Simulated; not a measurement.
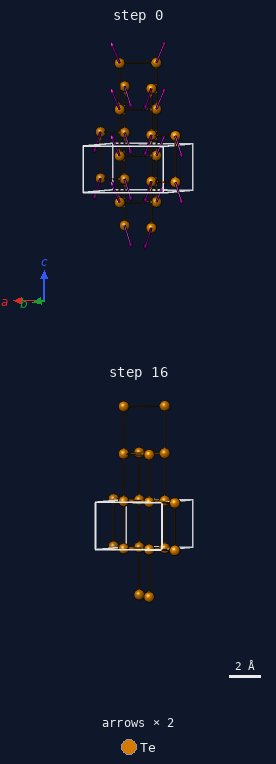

The structure of solid Te (built on the database_18 type) before (top) and after (bottom) a relaxation, at one scale. The purple arrows give the displacements (the part carried along by the change of the cell is left out), magnified 2 times.

The picture is a ball-and-stick view of the cell of the calculation, repeated 1 × 1 × 2 with one cell outlined, seen from a free direction.

Case: structure listed in a database for this formula (P2_12_12, No. 18).

All numbers below come from DFT PBEsol, scalar-relativistic, plane waves, PAW. Set-up: plane-wave cutoff 420 eV; k-point mesh 8 × 6 × 16; occupations gaussian; smearing width 0.1 eV; no spin polarisation; cell and atoms relaxed; force threshold 0.01 eV/Å; at most 80 steps.

> Summarise the run.

The run was cut off at its time limit before it had confirmed the relaxation, so the last structure need not be the relaxed one. The largest moves relative to the cell, 0.81 Å, are those of Te atoms. Cell: a 5.471 → 4.533 Å (−17.2 %), b 8.369 → 8.756 Å (+4.6 %), c 3.080 → 3.146 Å (+2.1 %). Volume −11.5 %. Among the contacts that change: Te–Te 3.916 → 3.152 Å, Te–Te 3.843 → 3.144 Å, Te–Te 2.737 → 3.157 Å, Te–Te 3.080 → 3.146 Å. New bonds form: Te–Te (3.92 → 3.15 Å). The space group (tolerance 0.01 Å) goes from P2_12_12 (No. 18) to Cmmm (No. 65). After 15 accepted moves (16 points after the start) the energy has fallen by 0.438 eV per cell of the calculation. The largest force component goes from 0.15 to 0.0032 eV/Å. Pressure: −1.40 GPa at the start and 0.01 GPa at the end. The line search rejected the trial step at point 8 of the run, counted from 0.

Time and hardware: the PBEsol cell relaxation behind this (4 atoms in its input) was stopped at its time limit after 26 min of wall time on one thread (processor not recorded). The program was a development build.
